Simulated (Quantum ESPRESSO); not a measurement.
## CsH: single-point calculation (part 2 of 2)

The same run, continued: CsH (Fm-3m, 2 atoms in the cell); Kohn-Sham DFT of a periodic cell, r2SCAN, SG15 PBE 1.2, no spin polarisation (Quantum ESPRESSO 7.5); cutoff 952.4 eV, 5×5×5 k-mesh, fermi-dirac of 0.05 eV. The structure derives from an entry of the Crystallography Open Database.

Geometry of the input (Å; fractional positions):
```
0.0000  3.1880  3.1880
3.1880  0.0000  3.1880
3.1880  3.1880  0.0000
Cs 0.0000  0.0000  0.0000
H  0.5000  0.5000  0.5000
```

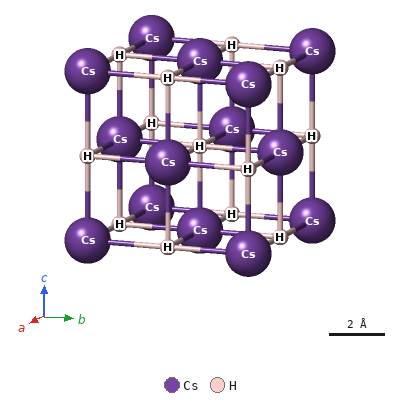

Figure 1. The input geometry (ball-and-stick view of the cell 4 times as large as that of the calculation, set on its symmetry axes, seen slightly off an axis). An atom can appear more than once, as a periodic image.

Log, continued:
```
          k = 0.1414 0.1414-0.1414 (  4330 PWs)   bands (ev):

   -19.0770  -5.3614  -5.0754  -5.0754   1.9629   7.5473   8.9284   8.9285
     9.2998  10.2455

          k = 0.2828 0.2828-0.2828 (  4332 PWs)   bands (ev):

   -19.0328  -5.8103  -5.1264  -5.1264   2.8931   5.9986   8.4433   8.4433
    10.3481  11.4987

          k = 0.1414-0.1414 0.1414 (  4330 PWs)   bands (ev):

   -19.0770  -5.3614  -5.0754  -5.0754   1.9629   7.5473   8.9284   8.9284
     9.2997  10.2455

          k = 0.2828-0.0000 0.0000 (  4332 PWs)   bands (ev):

   -19.0682  -5.3453  -5.1385  -5.1385   1.9943   7.7024   8.0539   9.3360
     9.3360  10.4756

          k = 0.4243 0.1414-0.1414 (  4315 PWs)   bands (ev):

   -19.0299  -5.6590  -5.2341  -5.1985   2.4471   6.8663   7.8403   9.2933
    10.1109  11.4038

          k =-0.1414-0.4243 0.4243 (  4339 PWs)   bands (ev):

   -19.0150  -5.7626  -5.3383  -5.1742   2.7537   6.4072   8.0567   8.9020
    11.0570  11.3540

          k = 0.0000-0.2828 0.2828 (  4315 PWs)   bands (ev):

   -19.0444  -5.5754  -5.2577  -5.0981   2.4796   7.0585   7.6364   9.0958
     9.7352  10.9107

          k = 0.2828-0.2828 0.2828 (  4332 PWs)   bands (ev):

   -19.0328  -5.8103  -5.1264  -5.1264   2.8931   5.9986   8.4433   8.4433
    10.3481  11.4987

          k = 0.4243-0.1414 0.1414 (  4315 PWs)   bands (ev):

   -19.0299  -5.6590  -5.2341  -5.1985   2.4471   6.8663   7.8403   9.2933
    10.1109  11.4038

          k = 0.5657-0.0000 0.0000 (  4308 PWs)   bands (ev):

   -19.0102  -5.7020  -5.2875  -5.2875   2.0324   6.7248   8.6390  11.0022
    11.0022  11.4791

          k = 0.0000-0.5657 0.5657 (  4320 PWs)   bands (ev):

   -19.0009  -5.6738  -5.4561  -5.2730   2.2028   6.8570   8.5565  10.2693
    10.5077  11.9488

          k = 0.1414-0.4243 0.4243 (  4339 PWs)   bands (ev):

   -19.0150  -5.7626  -5.3384  -5.1742   2.7537   6.4072   8.0567   8.9020
    11.0570  11.3540

          k =-0.1414 0.1414 0.1414 (  4330 PWs)   bands (ev):

   -19.0770  -5.3614  -5.0754  -5.0754   1.9629   7.5473   8.9284   8.9285
     9.2997  10.2455

          k =-0.0000 0.2828 0.0000 (  4332 PWs)   bands (ev):

   -19.0682  -5.3453  -5.1385  -5.1385   1.9943   7.7024   8.0539   9.3360
     9.3360  10.4756

          k = 0.1414 0.4243-0.1414 (  4315 PWs)   bands (ev):

   -19.0299  -5.6590  -5.2341  -5.1985   2.4471   6.8663   7.8403   9.2933
    10.1109  11.4041

          k =-0.4243-0.1414 0.4243 (  4339 PWs)   bands (ev):

   -19.0150  -5.7626  -5.3383  -5.1742   2.7537   6.4072   8.0567   8.9020
    11.0570  11.3540

          k =-0.2828 0.0000 0.2828 (  4315 PWs)   bands (ev):

   -19.0444  -5.5754  -5.2577  -5.0981   2.4796   7.0585   7.6364   9.0958
     9.7352  10.9106

          k = 0.0000-0.0000 0.2828 (  4332 PWs)   bands (ev):

   -19.0682  -5.3453  -5.1385  -5.1385   1.9943   7.7024   8.0539   9.3360
     9.3360  10.4761

          k = 0.1414 0.1414 0.1414 (  4330 PWs)   bands (ev):

   -19.0770  -5.3614  -5.0754  -5.0754   1.9629   7.5473   8.9284   8.9284
     9.2997  10.2455

          k = 0.2828 0.2828 0.0000 (  4315 PWs)   bands (ev):

   -19.0444  -5.5754  -5.2577  -5.0981   2.4796   7.0585   7.6364   9.0958
     9.7352  10.9106

          k =-0.2828-0.2828 0.5657 (  4339 PWs)   bands (ev):

   -19.0150  -5.7626  -5.3384  -5.1742   2.7537   6.4072   8.0567   8.9020
    11.0570  11.3540

          k =-0.1414-0.1414 0.4243 (  4315 PWs)   bands (ev):

   -19.0299  -5.6590  -5.2341  -5.1985   2.4471   6.8663   7.8403   9.2933
    10.1109  11.4041

          k = 0.1414-0.1414 0.4243 (  4315 PWs)   bands (ev):

   -19.0299  -5.6590  -5.2341  -5.1985   2.4471   6.8663   7.8403   9.2933
    10.1109  11.4037

          k = 0.2828-0.0000 0.2828 (  4315 PWs)   bands (ev):

   -19.0444  -5.5754  -5.2577  -5.0981   2.4796   7.0585   7.6364   9.0958
     9.7352  10.9106

          k = 0.4243 0.1414 0.1414 (  4315 PWs)   bands (ev):

   -19.0299  -5.6590  -5.2341  -5.1985   2.4471   6.8663   7.8403   9.2933
    10.1109  11.4038

          k =-0.1414-0.4243 0.7071 (  4322 PWs)   bands (ev):

   -19.0063  -5.6432  -5.4414  -5.2801   2.4219   7.3580   7.5142   9.3167
    11.2952  11.7928

          k = 0.0000-0.2828 0.5657 (  4322 PWs)   bands (ev):

   -19.0063  -5.6432  -5.4414  -5.2801   2.4219   7.3580   7.5142   9.3167
    11.2952  11.7929

          k =-0.4243 0.4243-0.1414 (  4339 PWs)   bands (ev):

   -19.0150  -5.7626  -5.3384  -5.1742   2.7537   6.4072   8.0567   8.9020
    11.0570  11.3540

          k =-0.2828 0.5657-0.2828 (  4339 PWs)   bands (ev):

   -19.0150  -5.7626  -5.3384  -5.1742   2.7537   6.4072   8.0567   8.9020
    11.0570  11.3540

          k =-0.1414 0.7071-0.4243 (  4322 PWs)   bands (ev):

   -19.0063  -5.6432  -5.4414  -5.2801   2.4219   7.3580   7.5142   9.3167
    11.2952  11.7928

          k =-0.7071 0.1414 0.1414 (  4320 PWs)   bands (ev):

   -19.0009  -5.6738  -5.4561  -5.2730   2.2028   6.8570   8.5565  10.2693
    10.5077  11.9488

          k =-0.5657 0.2828-0.0000 (  4322 PWs)   bands (ev):

   -19.0063  -5.6432  -5.4414  -5.2801   2.4219   7.3580   7.5142   9.3167
    11.2952  11.7927

          k =-0.2828 0.2828 0.0000 (  4315 PWs)   bands (ev):

   -19.0444  -5.5754  -5.2577  -5.0981   2.4796   7.0585   7.6364   9.0958
     9.7352  10.9106

          k =-0.1414 0.4243-0.1414 (  4315 PWs)   bands (ev):

   -19.0299  -5.6590  -5.2341  -5.1985   2.4471   6.8663   7.8403   9.2933
    10.1109  11.4038

          k = 0.0000 0.5657-0.2828 (  4322 PWs)   bands (ev):

   -19.0063  -5.6432  -5.4414  -5.2801   2.4219   7.3580   7.5142   9.3167
    11.2952  11.7927

          k =-0.5657-0.0000 0.2828 (  4322 PWs)   bands (ev):

   -19.0063  -5.6432  -5.4414  -5.2801   2.4219   7.3580   7.5142   9.3167
    11.2952  11.7927

          k =-0.4243 0.1414 0.1414 (  4315 PWs)   bands (ev):

   -19.0299  -5.6590  -5.2341  -5.1985   2.4471   6.8663   7.8403   9.2933
    10.1109  11.4038

          k =-0.2828 0.2828 0.2828 (  4332 PWs)   bands (ev):

   -19.0328  -5.8103  -5.1264  -5.1264   2.8931   5.9986   8.4433   8.4433
    10.3482  11.4987

          k =-0.1414 0.4243 0.1414 (  4315 PWs)   bands (ev):

   -19.0299  -5.6590  -5.2341  -5.1985   2.4471   6.8663   7.8403   9.2933
    10.1109  11.4038

          k =-0.0000 0.5657 0.0000 (  4308 PWs)   bands (ev):

   -19.0102  -5.7020  -5.2875  -5.2875   2.0324   6.7248   8.6390  11.0022
    11.0022  11.4790

          k =-0.5657 0.0000 0.5657 (  4320 PWs)   bands (ev):

   -19.0009  -5.6738  -5.4561  -5.2730   2.2028   6.8570   8.5565  10.2693
    10.5077  11.9488

          k =-0.4243 0.1414 0.4243 (  4339 PWs)   bands (ev):

   -19.0150  -5.7626  -5.3384  -5.1742   2.7537   6.4072   8.0567   8.9020
    11.0570  11.3540

          k =-0.1414 0.1414 0.4243 (  4315 PWs)   bands (ev):

   -19.0299  -5.6590  -5.2341  -5.1985   2.4471   6.8663   7.8403   9.2933
    10.1109  11.4037

          k = 0.0000 0.2828 0.2828 (  4315 PWs)   bands (ev):

   -19.0444  -5.5754  -5.2577  -5.0981   2.4796   7.0585   7.6364   9.0958
     9.7352  10.9106

          k = 0.1414 0.4243 0.1414 (  4315 PWs)   bands (ev):

   -19.0299  -5.6590  -5.2341  -5.1985   2.4471   6.8663   7.8403   9.2933
    10.1109  11.4039

          k =-0.4243-0.1414 0.7071 (  4322 PWs)   bands (ev):

   -19.0063  -5.6432  -5.4414  -5.2801   2.4219   7.3580   7.5142   9.3167
    11.2952  11.7928

          k =-0.2828 0.0000 0.5657 (  4322 PWs)   bands (ev):

   -19.0063  -5.6432  -5.4414  -5.2801   2.4219   7.3580   7.5142   9.3167
    11.2953  11.7929

          k = 0.0000-0.0000 0.5657 (  4308 PWs)   bands (ev):

   -19.0102  -5.7020  -5.2875  -5.2875   2.0324   6.7248   8.6390  11.0022
    11.0022  11.4790

          k = 0.1414 0.1414 0.4243 (  4315 PWs)   bands (ev):

   -19.0299  -5.6590  -5.2341  -5.1985   2.4471   6.8663   7.8403   9.2933
    10.1109  11.4039

          k = 0.2828 0.2828 0.2828 (  4332 PWs)   bands (ev):

   -19.0328  -5.8103  -5.1264  -5.1264   2.8931   5.9986   8.4433   8.4433
    10.3482  11.4987

          k =-0.2828-0.2828 0.8485 (  4339 PWs)   bands (ev):

   -19.0150  -5.7626  -5.3384  -5.1742   2.7537   6.4072   8.0567   8.9020
    11.0570  11.3540

          k =-0.1414-0.1414 0.7071 (  4320 PWs)   bands (ev):

   -19.0009  -5.6738  -5.4561  -5.2730   2.2028   6.8570   8.5565  10.2693
    10.5077  11.9488

          k =-0.5657 0.5657-0.0000 (  4320 PWs)   bands (ev):

   -19.0009  -5.6738  -5.4561  -5.2730   2.2028   6.8570   8.5565  10.2693
    10.5077  11.9488

          k =-0.4243 0.7071-0.1414 (  4322 PWs)   bands (ev):

   -19.0063  -5.6432  -5.4414  -5.2801   2.4219   7.3580   7.5142   9.3167
    11.2952  11.7927

          k =-0.2828 0.8485-0.2828 (  4339 PWs)   bands (ev):

   -19.0150  -5.7626  -5.3383  -5.1742   2.7537   6.4072   8.0567   8.9020
    11.0570  11.3540

          k =-0.8485 0.2828 0.2828 (  4339 PWs)   bands (ev):

   -19.0150  -5.7626  -5.3383  -5.1742   2.7537   6.4072   8.0567   8.9020
    11.0570  11.3540

          k =-0.7071 0.4243 0.1414 (  4322 PWs)   bands (ev):

   -19.0063  -5.6432  -5.4414  -5.2801   2.4219   7.3580   7.5142   9.3167
    11.2952  11.7927

          k =-0.4243 0.4243 0.1414 (  4339 PWs)   bands (ev):

   -19.0150  -5.7626  -5.3384  -5.1742   2.7537   6.4072   8.0567   8.9020
    11.0570  11.3540

          k =-0.2828 0.5657 0.0000 (  4322 PWs)   bands (ev):

   -19.0063  -5.6432  -5.4414  -5.2801   2.4219   7.3580   7.5142   9.3167
    11.2952  11.7927

          k =-0.1414 0.7071-0.1414 (  4320 PWs)   bands (ev):

   -19.0009  -5.6738  -5.4561  -5.2730   2.2028   6.8570   8.5565  10.2693
    10.5077  11.9488

          k =-0.7071 0.1414 0.4243 (  4322 PWs)   bands (ev):

   -19.0063  -5.6432  -5.4414  -5.2801   2.4219   7.3580   7.5142   9.3167
    11.2952  11.7929

          k =-0.5657 0.2828 0.2828 (  4339 PWs)   bands (ev):

   -19.0150  -5.7626  -5.3384  -5.1742   2.7537   6.4072   8.0567   8.9020
    11.0570  11.3540

     the Fermi energy is     4.4356 ev

!    total energy              =     -41.61328435 Ry
     estimated scf accuracy    <          3.6E-10 Ry
     smearing contrib. (-TS)   =      -0.00000000 Ry
     internal energy E=F+TS    =     -41.61328435 Ry

     The total energy is F=E-TS. E is the sum of the following terms:
     one-electron contribution =      -8.06587884 Ry
     hartree contribution      =       6.41920795 Ry
     xc contribution           =      -7.13589143 Ry
     ewald contribution        =     -32.83072202 Ry

     convergence has been achieved in  16 iterations

     Computing stress (Cartesian axis) and pressure

          total   stress  (Ry/bohr**3)                   (kbar)     P=       -0.16
  -0.00000106  -0.00000000  -0.00000000           -0.16       -0.00       -0.00
  -0.00000000  -0.00000106   0.00000000           -0.00       -0.16        0.00
  -0.00000000   0.00000000  -0.00000106           -0.00        0.00       -0.16

=------------------------------------------------------------------------------=
   JOB DONE.
=------------------------------------------------------------------------------=
```

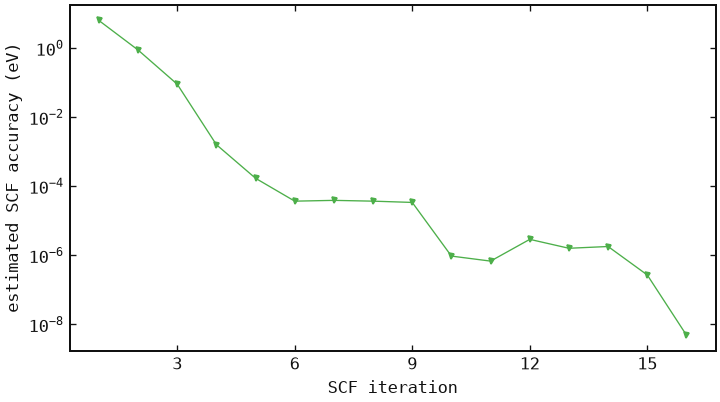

Figure 2. Convergence of the self-consistent field: estimated SCF accuracy against the iteration. The field takes 16 iterations in all.

Key numbers:

| quantity | value |
| --- | --- |
| outcome | converged |
| space group (tolerance 0.01 Å) | Fm-3m (225) |
| electrons treated | 10 |
| free energy | −566.1776 eV |
| Fermi energy | 4.436 eV |
| gap on the k-point mesh | 3.11 eV |
| pressure | −0.02 GPa |
| hardware | 2 threads of Arm Neoverse N1, 98 GiB of memory available, shared host |
| wall time | 3.7 min (CPU time 7.4 min) |
| peak memory | 0.24 GiB |

Notes:

Further notes kept with the run: potentials made for another functional. Points of doubt noted for this run: potentials made for another functional.
